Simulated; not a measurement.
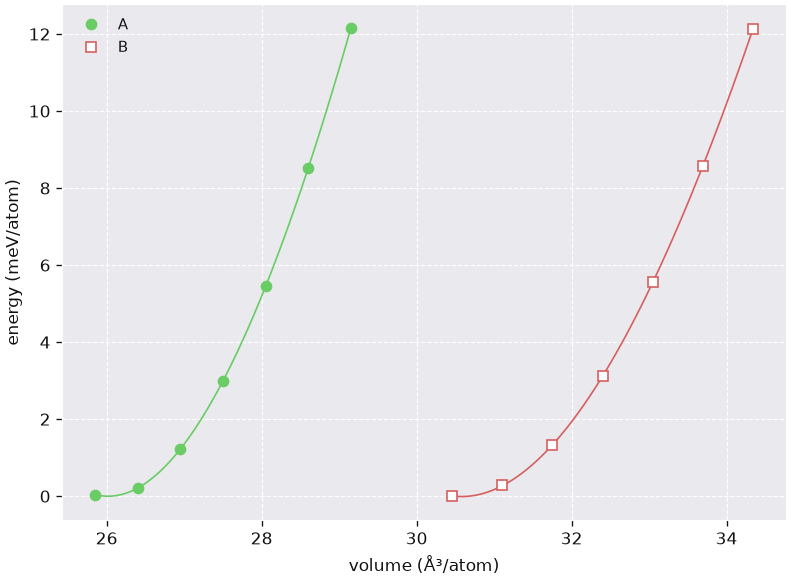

The figure compares two calculations of the energy against volume, each curve from its own zero. The first is for CsH, space group Fm-3m (No. 225).

The cell holds 2 atoms.

Calculation: all-electron LAPW DFT, no spin polarisation; energies at scaled volumes of the given cell, shape and fractions fixed, counted from the fit's minimum, third-order Birch-Murnaghan fit. Level: PBEsol.

```
         setting                                   value
          k mesh                                   7×7×7
     occupations                             Fermi–Dirac
  smearing width                                 0.05 eV
      potentials  all electron LAPW, scalar relativistic
program settings              basis error eV/atom 0.0005
```

In the second, Cs is replaced by Rb on all its sites, which gives RbH in the same structure. The second calculation uses k mesh 8×8×8.

Which of A and B is the second calculation, and what did the change do?

A. The equilibrium volume falls from 30.58 to 26.02 Å³/atom (−15 %) and the bulk modulus rises from 10.1 to 12.4 GPa (+23 %).

For CsH, limits of the calculation: the fit and the printed pressures don't fully agree, or the minimum lies near the end of the range.

V0 and the bulk modulus come from third-order Birch–Murnaghan fits.

Cost: of two timed runs behind this (PBEsol equation of state; inputs of 2 atoms), the shorter took 19 s of wall time and the longer 22 s, on one thread of Arm Neoverse V1. The hosts were shared, and the program was a development build.
